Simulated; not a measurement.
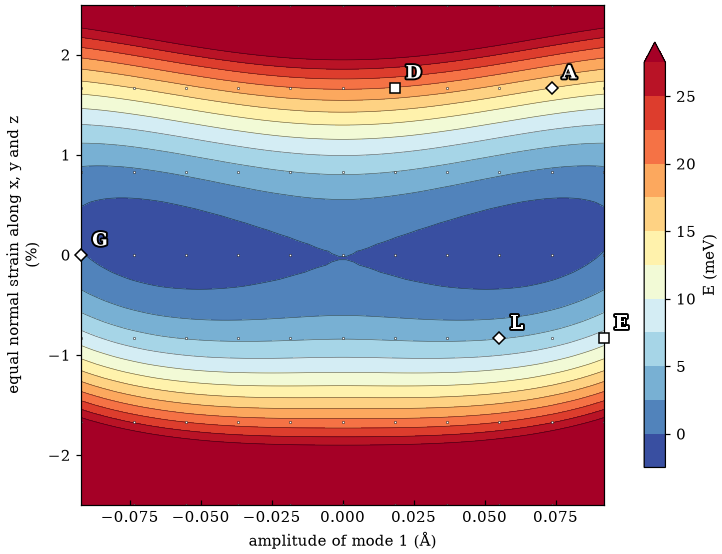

SnTe (Fm-3m, No. 225; 2 atoms in the cell). The energy is mapped over a normal mode and a strain (zone-centre modes of the 2-atom cell of this scan) (x, y and z along the cube axes). Coordinates scanned: (1) amplitude of mode 1 (48i cm⁻¹), largest displacement in the unstrained cell; (2) equal normal strain along x, y and z. Nothing is relaxed (the pattern is fixed in fractional coordinates). The scan uses an 11 × 7 grid; 42 points were computed and 35 follow by symmetry. Points are written as (first, second). All energies are given in meV per cell relative to the relaxed high-symmetry cell. Theory: DFT PBE, scalar-relativistic, plane waves, PAW. Settings: cutoff 420 eV, k-mesh 10×10×10, gaussian smearing 0.03 eV, no spin polarisation.

The picture shows filled contours, dots at the grid points, one colour for all values above the top of the scale, lettered points. Between grid points the surface is interpolated.

### What kind of point is each of A, D, L: minimum, saddle, maximum or slope?

A: on a slope; D: on a slope; L: on a slope. (In these two coordinates alone; a stationary point may lie a little off the grid point.)

### Rank the lettered points by energy, lowest first.

G (0.1 meV), L (4.8 meV), E (8.7 meV), A (15.1 meV), D (19.9 meV).

Cost: the run behind this (2 atoms in its input) took 9 min of wall time on one thread of Arm Neoverse V1. Command: `dft run input.yaml --threads 1 --pin off --max-ram 2048MiB --backend cpu --events-out ev --progress --plain --runs-dir out`. The host was shared with other jobs. The program was a development build.
